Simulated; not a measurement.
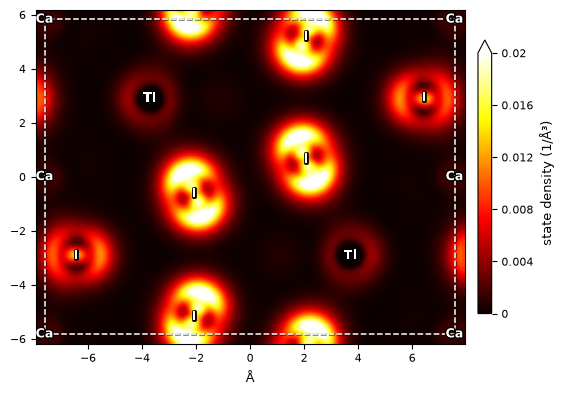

CaTlI3. Density of the Kohn–Sham states from −0.6 to 0.0 eV about the valence-band maximum (the top of the valence band), scaled to one electron a cell: a map on the (100) plane of the conventional cell.

Space group Cmcm. Spin-orbit coupling, left out here, splits and shifts the levels of such heavy elements, by tenths of an eV up to several eV. The cell comes from a database of computed structures, not from a measurement.

Theory: DFT PBE, scalar-relativistic, plane waves, PAW.

Core electrons are frozen (PAW), so the fields are smoothed inside the atomic spheres.

```
Ca Tl I
1.0
     4.57872    0.00000    0.00000
     0.00000   15.17496    0.00000
     0.00000    0.00000   11.65179
Ca Tl I
4 4 12
Direct
  0.50000 0.50000 0.00000
  0.00000 0.00000 0.00000
  0.50000 0.50000 0.50000
  0.00000 0.00000 0.50000
  0.00000 0.74464 0.25000
  0.50000 0.24464 0.25000
  0.50000 0.75536 0.75000
  0.00000 0.25536 0.75000
  0.50000 0.86318 0.05550
  0.00000 0.36318 0.05550
  0.00000 0.63682 0.94450
  0.50000 0.13682 0.94450
  0.00000 0.63682 0.55550
  0.50000 0.13682 0.55550
  0.50000 0.86318 0.44450
  0.00000 0.36318 0.44450
  0.50000 0.57488 0.25000
  0.00000 0.07488 0.25000
  0.00000 0.92512 0.75000
  0.50000 0.42512 0.75000
```

> Describe these states.

Projected on a minimal set of atomic orbitals (Löwdin), they are I 5p (95 %). In space (atomic cells sized by Bader volumes) the density divides as I about 90 %, Tl little and Ca little.

Of two timed runs behind this (inputs of 10 atoms), the shorter took 46 s of wall time and the longer 71 s, on 2 threads of Intel Xeon Platinum 8259CL (Skylake/Cascade Lake). Launch command: `dft run input.yaml --threads 2 --pin off --max-ram 4096MiB --backend cpu --events-out ev --progress --plain --runs-dir out`. The hosts were shared, so the times are rough. The program was a development build.
